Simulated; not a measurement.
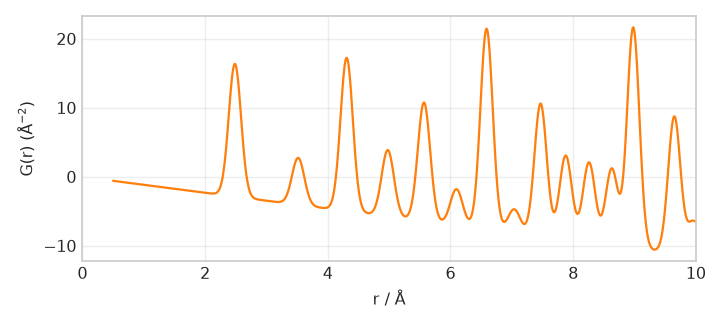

Simulated neutron pair distribution function, G(r) = R(r)/r − 4πρ₀r, summed over the atomic distances of the structure with each pair weighted by the product of the tabulated coherent neutron scattering lengths (natural isotope mix where the element has one); every distance is a Gaussian of σ = 0.10 Å. There is no Q-range truncation.

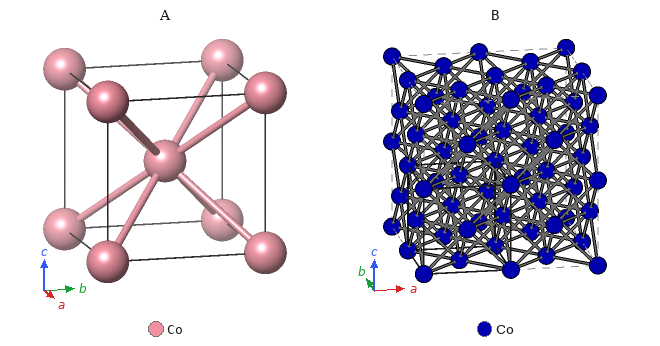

Candidate polymorphs:

A. Co, a = 2.767 Å, b = 2.767 Å, c = 2.767 Å, α = 90.00°, β = 90.00°, γ = 90.00°, Im-3m

B. Co, a = 3.522 Å, b = 3.522 Å, c = 3.522 Å, α = 90.00°, β = 90.00°, γ = 90.00°, Fm-3m

Origins: A, coordinates from a relaxation with the program, DFT PBEsol, scalar-relativistic, plane waves, PAW; B, the geometry relaxed with DFT PBE, scalar-relativistic, plane waves, PAW; the starting structure was generated, so it need not be a known form of this composition.

> From which structure was the curve computed?

Candidate B, Co, Fm-3m (first clear peaks at 2.49 Å (Co–Co) and 3.52 Å (Co–Co)). A would give first clear peaks at 2.40 Å (Co–Co) and 2.77 Å (Co–Co).

Wall times: PBEsol cell relaxation, 34 s; PBE cell relaxation, 48 s. They ran on one thread (processor not recorded). This isn't a like-for-like benchmark. The program was a development build.
